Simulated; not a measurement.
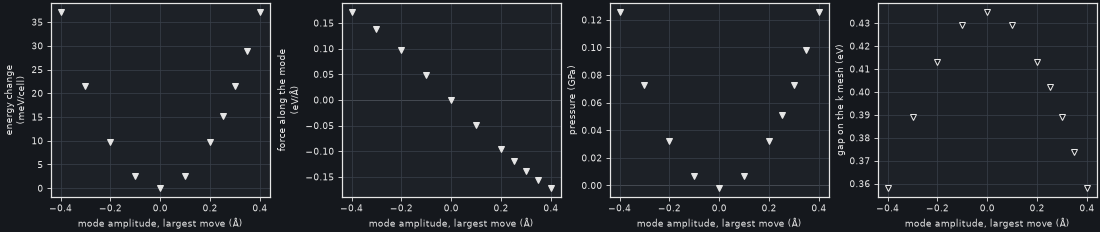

The picture above shows the energy change, force along the mode, pressure and gap on the k mesh against mode amplitude for InSe, space group P6_3/mmc (No. 194).

Starting cell:
```
CELL_PARAMETERS angstrom
4.00585 0.00000 0.00000
-2.00293 3.46917 0.00000
0.00000 0.00000 17.00217
ATOMIC_POSITIONS crystal
In 0.33333 0.66667 0.16835
In 0.66667 0.33333 0.66835
In 0.33333 0.66667 0.33165
In 0.66667 0.33333 0.83165
Se 0.33333 0.66667 0.59313
Se 0.66667 0.33333 0.09313
Se 0.33333 0.66667 0.90687
Se 0.66667 0.33333 0.40687
```

Displacement pattern for amplitude 1 (x, y, z for each atom, in the order of the cell):
```json
{"atom": "In1", "x": "-1.00", "y": "0.00", "z": "0.00"}
{"atom": "In2", "x": "1.00", "y": "0.00", "z": "0.00"}
{"atom": "In3", "x": "-1.00", "y": "0.00", "z": "0.00"}
{"atom": "In4", "x": "1.00", "y": "0.00", "z": "0.00"}
{"atom": "Se5", "x": "0.99", "y": "0.00", "z": "0.00"}
{"atom": "Se6", "x": "-0.99", "y": "0.00", "z": "0.00"}
{"atom": "Se7", "x": "0.99", "y": "0.00", "z": "0.00"}
{"atom": "Se8", "x": "-0.99", "y": "0.00", "z": "0.00"}
```

How it was computed, with an electronic-structure code: a normal mode of the cell frozen into a crystal at growing amplitude, by plane-wave density functional theory with PAW datasets, free energies less that of the undisturbed cell, pressure positive in compression; scalar-relativistic. Level: PBEsol, no spin polarisation.

wave cutoff 420 eV; k mesh 12×12×2; occupations Gaussian; smearing width 0.05 eV; k shift (0, 0, 0) (mesh steps); start relaxed.

The points at mode amplitude −0.3, −0.1, 0.2 and 0.4 follow from computed ones by symmetry.

Is the given structure stable along this path?

Yes: the energy rises on both sides of the starting structure, which is therefore a minimum along this path.

How does the force along the mode vary with mode amplitude?

It falls from 0.1722 eV/Å at mode amplitude −0.40 Å to −0.1722 eV/Å at 0.40 Å, and changes sign near 0.00 Å.

Time and hardware: 7 of the runs behind this (PBEsol single point; inputs of 8 atoms) took 12 to 62 s of wall time each (median 57 s), on 2 threads of Intel Xeon Platinum 8375C (Ice Lake) or Intel Xeon Platinum 8488C (Sapphire Rapids). Launch command: `dft run input.yaml --threads 2 --pin off --max-ram 5120MiB --backend cpu --events-out ev --progress --plain --runs-dir out`. The hosts were shared with other jobs. The program was a development build.
